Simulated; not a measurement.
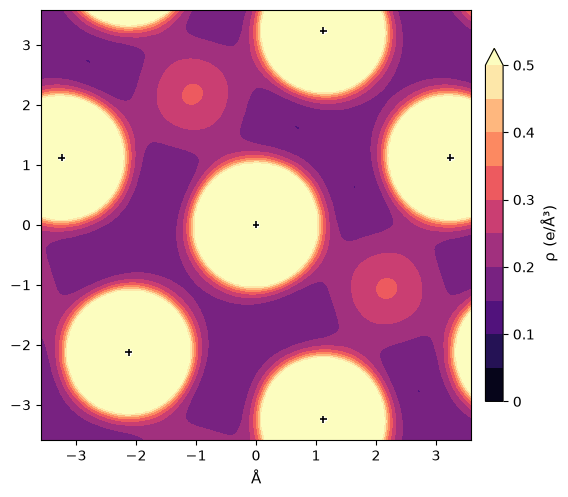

The valence charge density (pseudo) on a plane through atoms (crosses mark nuclei in the plane).

All numbers below come from DFT PBEsol, scalar-relativistic, plane waves, PAW.

Candidates:
A. Zr₂Ni, a = 6.48 Å, b = 6.48 Å, c = 5.21 Å, α = 90.00°, β = 90.00°, γ = 90.00°. Space group I4/mcm; changed on purpose from its base cell (volume × 1.03, shape and atoms relaxed); computed pressure about −4 GPa in this cell; computed without spin polarisation.
B. LiPb, a = 3.51 Å, b = 3.51 Å, c = 3.51 Å, α = 90.08°, β = 90.08°, γ = 89.92°. Space group Pm-3m; computed without spin polarisation.
C. VPt₃, a = 3.87 Å, b = 3.87 Å, c = 3.87 Å, α = 90.00°, β = 90.00°, γ = 90.00°. Space group Pm-3m; spin-polarised.

Question: Which candidate gave the map?

Answer: Candidate A: Zr₂Ni on the (001) plane of the conventional cell, which holds Zr. Zr–Zr (3.00 Å): ρ is about 0.19 e/Å³ halfway.

Time and hardware: 3 timed runs behind this (inputs of 2 to 6 atoms) took 29 s to 4.9 min of wall time each, on one thread of Arm Neoverse N1 or Arm Neoverse V1. The hosts were shared, so the times are rough. The program was a development build.
